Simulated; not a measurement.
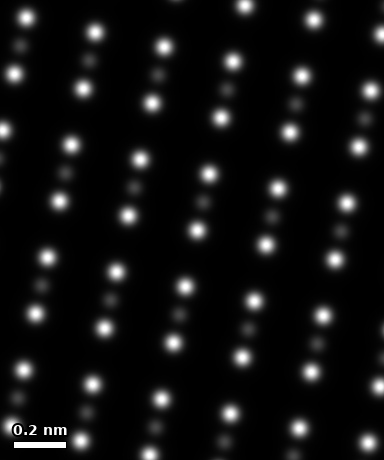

Z-contrast image of Rb₂S (Fm-3m, No. 225) along [211]. Simulated incoherent Z contrast: every atom adds Z^1.6 spread by a probe of 0.51 Å full width; channelling and multiple scattering are left out. The probe carries 15 % of its weight in a tail 2.5 times as wide. Model: a calculation's input that goes back to an entry of the Crystallography Open Database (an earlier step may have relaxed or displaced it).

> Interpret the image.

The columns repeat on a rectangular net of 2.71 × 4.43 Å (plane group p2mm). The brightest columns hold 1 Rb per repeat; in falling brightness follow 1 S (about 25 %). Brightness is counted from the darkest point of the image. The closest visible columns (Rb and S) are 1.11 Å apart in projection. Along the beam the structure repeats every 9.40 Å (by the cell; the image doesn't show it).

| column | atoms along the beam per repeat | peak brightness |
| --- | --- | --- |
| Rb | 1 Rb | 100 % |
| S | 1 S | 25 % |

Timing: the PBEsol single point behind this (3 atoms in its input) took 1.6 s (wall time) on 4 threads (processor not recorded). The program was a development build.
